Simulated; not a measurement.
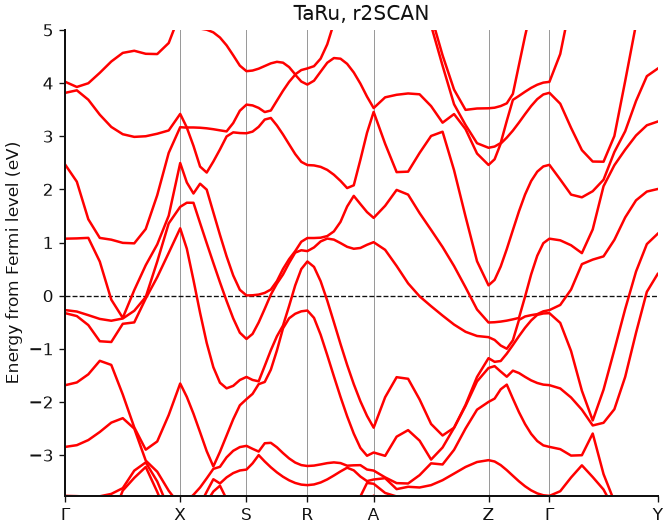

Band structure. Energies are counted from the Fermi level. The path runs straight from each named point to the next.

Structure: TaRu, space group Cmmm, 2 atoms in the primitive cell; a = 2.87 Å, b = 2.87 Å, c = 4.16 Å, α = 90.00°, β = 90.00°, γ = 109.53°.

Computed with an electronic-structure code: r2SCAN, all-electron LAPW, no spin polarisation, no spin-orbit coupling, 10×10×7 k mesh, Fermi-Dirac smearing of 0.05 eV.

**Does this material conduct, going by its bands?**

A metal: 4 bands cross the Fermi level along this path.

**On which lines of the path do bands cross the Fermi level?**

Bands cross the Fermi level on every line of the path.

Spin-orbit coupling is left out, which matters for Ta. The cell is at −5 GPa in this functional. The cell comes from a database of computed structures, and whether it is the stable form of this composition wasn't checked. Bands are joined in order of energy, so crossings between the computed points show as kinks or gaps. In reduced coordinates of the cell that was run, X is (0.375, 0.375, 0), S is (0, 0.5, 0), R is (0, 0.5, 0.5), A is (0.375, 0.375, 0.5), Z is (0, 0, 0.5) and Y is (−0.5, 0.5, 0).

The r2SCAN band structure behind this (2 atoms in its input) took 26 s of wall time on one thread of AMD EPYC 9R45 (Zen 5), with a peak memory of 0.79 GiB. Launch command: `dft run input.yaml --threads 1 --pin off --max-ram 3072MiB --backend cpu --events-out ev --progress --plain --runs-dir out`. The host was shared, so the time is rough. The program was a development build.
